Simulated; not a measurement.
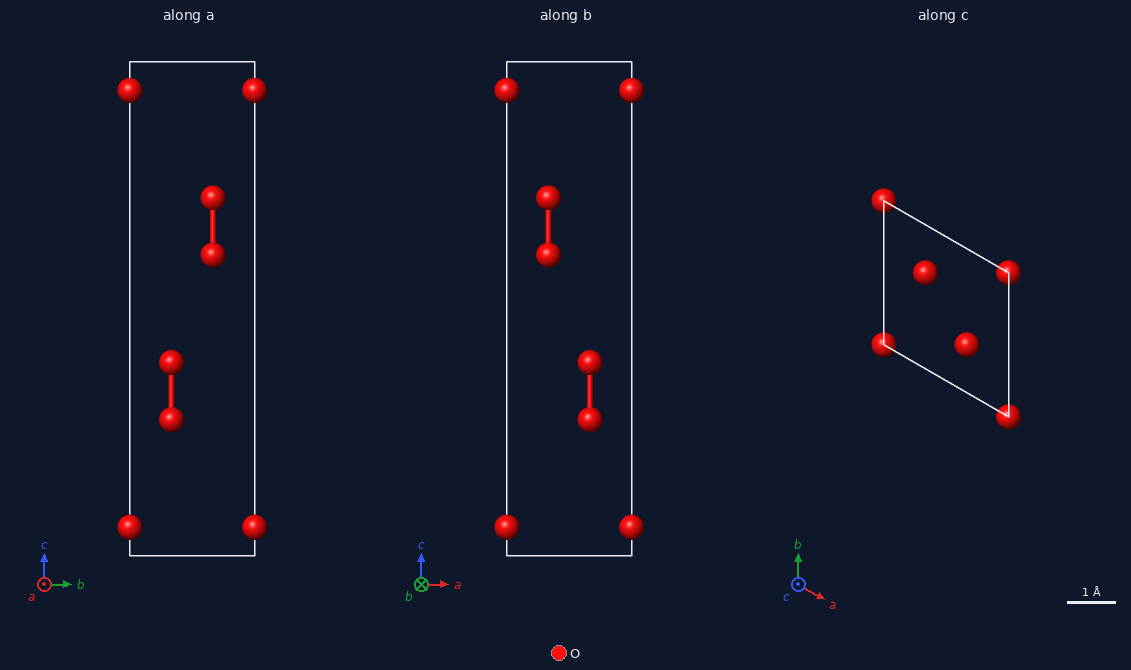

We look at a ball-and-stick model of the crystal along the a axis, along the b axis and along the c axis. One conventional unit cell is framed, with atoms on its boundary repeated.

Cell constants: a = 3.036 Å, b = 3.036 Å, c = 10.414 Å, α = 90.00°, β = 90.00°, γ = 120.00°.

The composition is O.

> What kind of lattice is this?

Rhombohedral (trigonal R) lattice; the crystal system is trigonal.

> Space group?

R-3m (No. 166), with O on 6c.

> How many neighbours does O have, and of what kind?

Each O has one O at about 1.2 Å.

> How far does the bonding extend?

The bonds build separate O2 groups.

It goes back to a structure as deposited in the Crystallography Open Database. Earlier steps of the study, as a rule a relaxation of our own, may have changed the cell and positions, so they can lie some per cent off the listed ones. An electronic-structure calculation with the program was run on it.

Time and hardware: the run behind this (2 atoms in its input, 2 SCF iterations) needed 31 s of wall time on one thread of Arm Neoverse N1, with a peak memory of 0.49 GiB. The host was shared, so the time is rough. The program was a development build.
